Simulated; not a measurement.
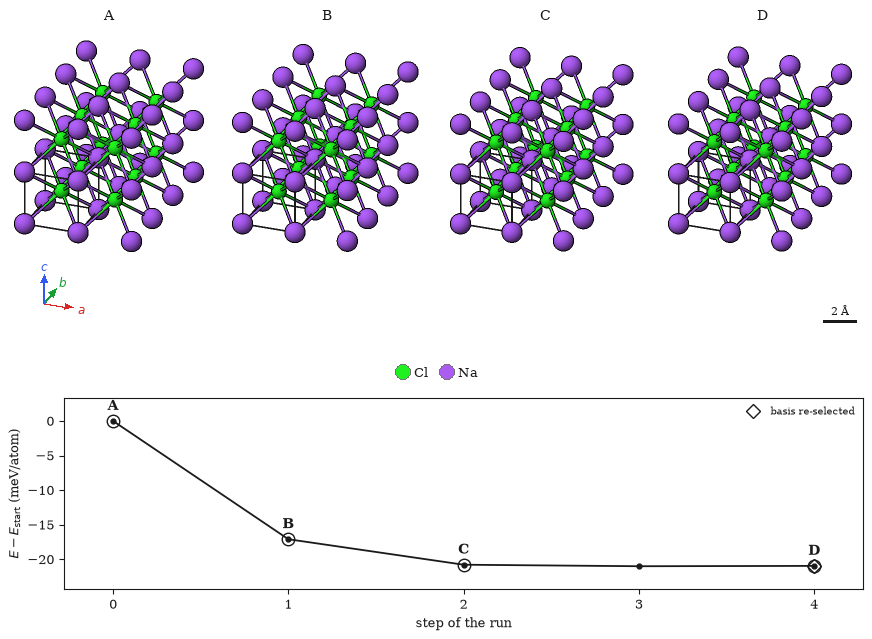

Frames of a relaxation of solid NaCl (set up in Pm-3m), marked on the history of the run. The picture is a ball-and-stick view of the cell of the calculation, repeated 2 × 3 × 2 with one cell outlined, seen from a free direction.

The run lets cell and atoms move.

Computed with an electronic-structure code, Kohn-Sham DFT of a periodic cell, PBEsol with D3(BJ), built-in PAW.

Input
```yaml
crystal:
  lattice:
    - [3.50219, 0.0, 0.0]
    - [0.0, 3.50219, 0.0]
    - [0.0, 0.0, 3.50219]
  atoms:
    - { symbol: Cl, position: [0.5, 0.5, 0.5] }
    - { symbol: Na, position: [0.0, 0.0, 0.0] }
hamiltonian:
  xc: pbesol
  pseudopotentials: { kind: paw }
  dispersion: d3bj
kpoints:
  mp_grid: { grid: [8, 8, 8] }
scf:
  occupations: { method: fermi_dirac, width: 0.05 }
output:
  forces: true
  stress: true
  eigenvalues: true
relax:
  f_tol: 0.01
  max_steps: 40
  cell: { stress_tol: 0.05 }
```

Run as
```bash
dft run input.yaml --threads 2 --pin off --max-ram 5632MiB --backend cpu --events-out ev --progress --plain --runs-dir out
```

### Describe the path.

No atom moves by more than 0.005 Å relative to the cell. Cell: a = b = c 3.502 → 3.379 Å (−3.5 %). Volume −10.2 %. Among the contacts that change: Cl–Na 3.033 → 2.927 Å. The space group stays Pm-3m (No. 221). After 3 accepted moves (4 points after the start) the energy has fallen by 21.0 meV per atom. All forces vanish by symmetry, so only the cell relaxes. Pressure: −2.79 GPa at the start and 0.01 GPa at the end. At 1 point the geometry stayed and the basis and grid were re-selected for the new cell (energy shift of less than 0.05 meV per atom at most each time). The run took 3.7 s on 2 threads of Intel(R) Xeon(R) Processor @ 2.70GHz (shared host), peak memory 0.33 GiB. Energy changes below include the shifts from bases selected anew. From step 0 to 1: volume −6.0 %, energy −17.1 meV per atom. From step 1 to 2: volume −5.4 %, energy −3.7 meV per atom. From step 2 to 4: volume +1.0 %, energy −0.2 meV per atom.

```csv
step,"E − E(0), meV/atom","pressure, GPa","volume, Å³/atom",note
0,0.00,-2.79,21.478,
1,-17.10,-1.35,20.184,
2,-20.78,0.36,19.099,
3,-21.00,0.01,19.294,
4,-20.95,0.01,19.294,"same geometry, new basis"
```
